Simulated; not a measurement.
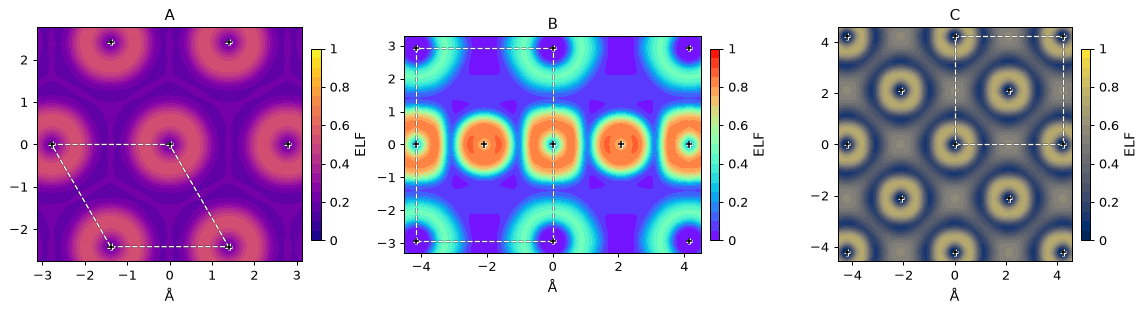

The electron localisation function of 3 systems, each on a plane through atoms (crosses mark nuclei in the plane).

The calculation used Kohn-Sham DFT of a periodic cell, PBE, built-in PAW.

System 1: Ta, the (001) plane of the conventional cell. Space group Fm-3m.

```
Ta
1.0
     4.22000    0.00000    0.00000
     0.00000    4.22000    0.00000
     0.00000    0.00000    4.22000
Ta
4
Cartesian
  0.0000 0.0000 0.0000
  2.1100 2.1100 0.0000
  2.1100 0.0000 2.1100
  0.0000 2.1100 2.1100
```

System 2: HfPbO3, the (11̄0) plane of the conventional cell. Space group Pm-3m; a cell that goes back to a database of computed crystals (as listed there, or changed since), not necessarily the ambient phase.

System 3: Pd, the (001) plane of the conventional cell. Space group P6₃/mmc; a cell that goes back to a database of computed crystals (as listed there, or changed since), not necessarily the ambient phase.

```
Pd
1.0
     2.78367    0.00000    0.00000
    -1.39183    2.41072    0.00000
     0.00000    0.00000    4.62889
Pd
2
Cartesian
  0.0000 1.6072 1.1572
  1.3918 0.8036 3.4717
```

**Which map belongs to which system?**

Panel A is system 3, Pd: the plane holds Pd. Pd–Pd (2.78 Å): the ELF is about 0.20 at the midpoint; no shared electron pair shows on this line. Panel B is system 2, HfPbO3: the plane holds Pb, Hf and O. Hf–O (2.08 Å): the ELF peaks at about 0.85 in the valence shell of O, 0.6 Å from its nucleus, and drops to about 0.15 between the two atoms; no localised pair shows between them. Panel C is system 1, Ta: the plane holds Ta. Ta–Ta (2.98 Å): the ELF is about 0.30 at the midpoint.

Cost: 3 timed runs behind this (PBE single point) needed 0.6 to 2.5 s of wall time each, on 2 threads of Arm Neoverse V1 or Arm Neoverse V2. Launch command: `dft run input.yaml --threads 2 --pin off --max-ram 5632MiB --backend cpu --events-out ev --progress --plain --runs-dir out`. The hosts were shared, and the program was a development build.
